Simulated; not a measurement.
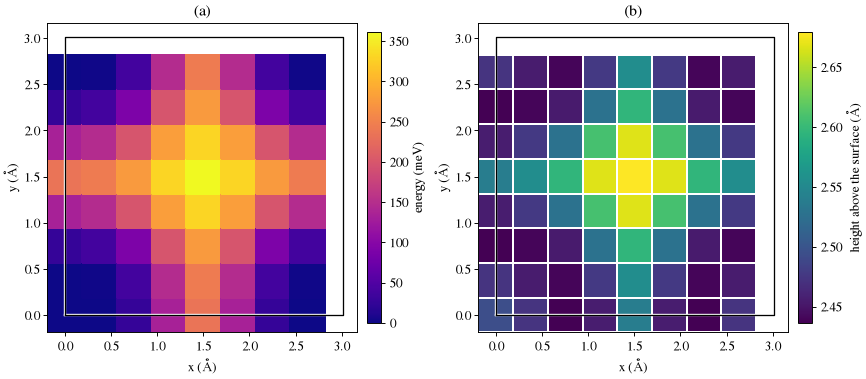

Br on a MgO(100) slab cut from the Fm-3m phase, its upper half relaxed before the scan (24 atoms of substrate and one adsorbate in a 2 × 2 cell). 
- Br is moved over the surface cell; relaxed at each place: the height of the adsorbate's atoms; substrate rigid; the origin of the map has the adsorbate above O21.
- Places are given modulo a cell vector. The map is drawn in real space over the plane of the surface.
- Grid: 8 × 8 points; 15 points were computed and 49 follow by symmetry.
- Places are given in fractions of the 1 × 1 surface cell.
- All energies are given in meV relative to the lowest grid point.
- Theory: DFT PBE, scalar-relativistic, plane waves, PAW. Settings: cutoff 420 eV, k-mesh 5×5×1, gaussian smearing 0.05 eV, spin-polarised.

Panel (a) is the energy; panel (b) is the computed height above the surface, in Å.

Drawn: one coloured cell a grid point, the outline of one cell of the plane.

How does the height above the surface vary over the map, and what is it at the lowest grid point?

Answer. It runs from 2.44 Å at (0/8, 2/8) of the cell vectors [nearest 1 O at 2.55 Å] to 2.68 Å at the top site over a surface Mg atom, (4/8, 4/8) of the cell vectors. At the lowest grid point, (0/8, 1/8) of the cell vectors [nearest 1 O at 2.50 Å], it is 2.47 Å.

PAW datasets: the set soft_1.

Timing: the run behind this (25 atoms in its input) needed 63 min of wall time on 8 threads of Arm Neoverse N1. Command: `dft run input.yaml --threads 8 --pin off --max-ram 22528MiB --backend cpu --events-out ev --progress --plain --runs-dir out`. The host was shared, so the time is rough. The program was a development build.
